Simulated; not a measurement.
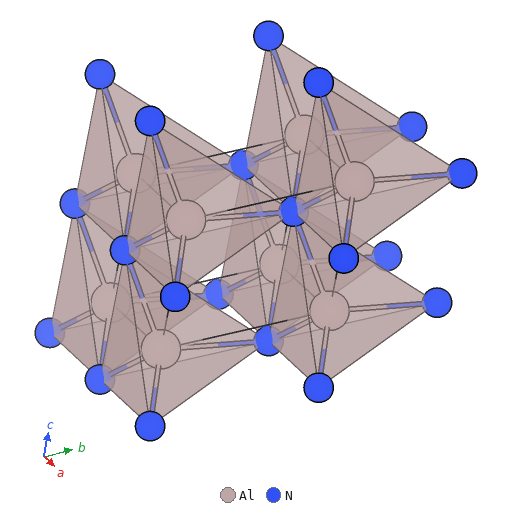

System: AlN, space group F-43m (No. 216). The picture shows the cell.

The given structure:
```yaml
crystal:
  lattice:
    - [0.00000, 2.18490, 2.18490]
    - [2.18490, 0.00000, 2.18490]
    - [2.18490, 2.18490, 0.00000]
  atoms:
    - { symbol: Al, position: [0.00000, 0.00000, 0.00000] }
    - { symbol: N, position: [0.75000, 0.75000, 0.75000] }
```

Method: all atoms of one element of a crystal moved along a line, all else fixed, by plane-wave density functional theory with PAW datasets, free energies less that of the undisturbed cell; scalar-relativistic. Level: r2SCAN, no spin polarisation.

| setting | value |
| --- | --- |
| wave cutoff | 500 eV |
| k mesh | 10×10×10 |
| occupations | Gaussian |
| smearing width | 0.05 eV |
| k shift | (0, 0, 0) (mesh steps) |
| start | relaxed |
| moved element | N |
| direction | (1, 0, 0) (Cartesian unit vector) |

The points at displacement −0.375, −0.125, 0.25 and 0.5 follow from computed ones by symmetry.

Predict the energy change against displacement. The displacement takes the values −0.5000, −0.3750, −0.2500, −0.1250, 0.0000, 0.0625, 0.1250, 0.1875, 0.2500, 0.3125, 0.3750, 0.4375, 0.5000 Å.

The energy rises on both sides of the starting structure, which is therefore a minimum along this path. The energy change is 1.63 eV/cell at displacement −0.5000 Å and 1.63 eV/cell at 0.5000 Å; the lowest computed point is at displacement 0.0000 Å (0.00 eV/cell). The harmonic force constant k (E = k x²/2 near the start) is 14.9 eV/Å².

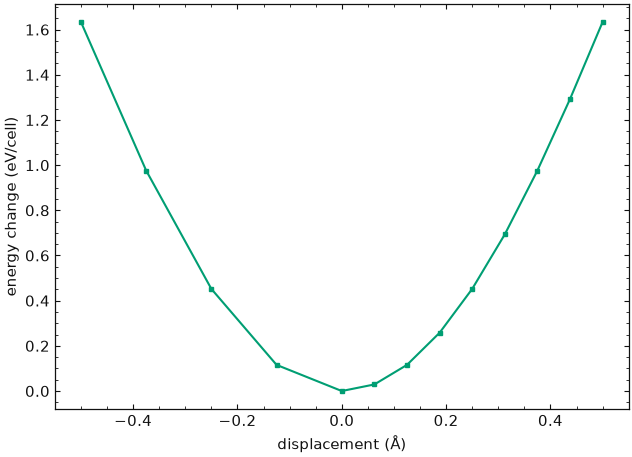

Cost: 9 of the runs behind this (r2SCAN single point; inputs of 2 atoms) needed 1.4 to 13 s of wall time each (median 11 s), on 1 to 2 threads of Intel Xeon at 2.5 GHz (Skylake/Cascade Lake) or virtual AMD Turin (Zen 5). Launch command of the longest: `dft run input.yaml --threads 1 --pin off --max-ram 2560MiB --backend cpu --events-out ev --progress --plain --runs-dir out`. The hosts were shared with other jobs. The program was a development build.
